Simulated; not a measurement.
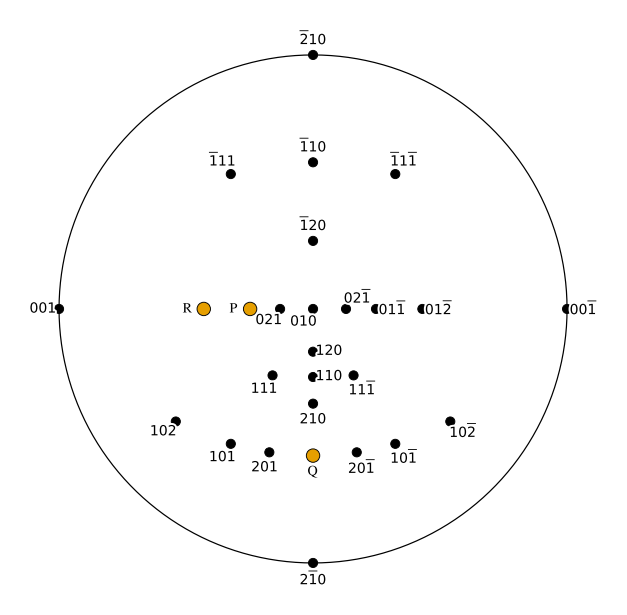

Crystal: CdTe, coordinates from a relaxation with the program, DFT PBEsol, scalar-relativistic, plane waves, PAW. Stereographic projection of plane normals (upper hemisphere) centred on (0 1 0). Symmetry computed with spglib at a tolerance of 0.002 Å; standard conventional cell.

a = 4.584 Å, b = 4.584 Å, c = 7.519 Å, α = 90.00°, β = 90.00°, γ = 120.00°.

> Index the poles marked P, Q, R.

P is (0 1 1), in four indices (0 1 −1 1), 27.8° from the centre; Q is (1 0 0), in four indices (1 0 −1 0), 60.0° from the centre; R is (0 1 2), in four indices (0 1 −1 2), 46.6° from the centre.

> What is the angle between the normals of (1 0 1) and (1 0 2), and what are their d_hkl = 1/|g|?

18.7°; d = 3.511 Å and 2.730 Å.

Timing: a run of the PBEsol cell relaxation behind this (4 atoms in its input) took 16 s (wall time) on 4 threads of AMD EPYC 9R45 (Zen 5), with a peak memory of 0.76 GiB. The host was shared, so the time is rough. The program was a development build.
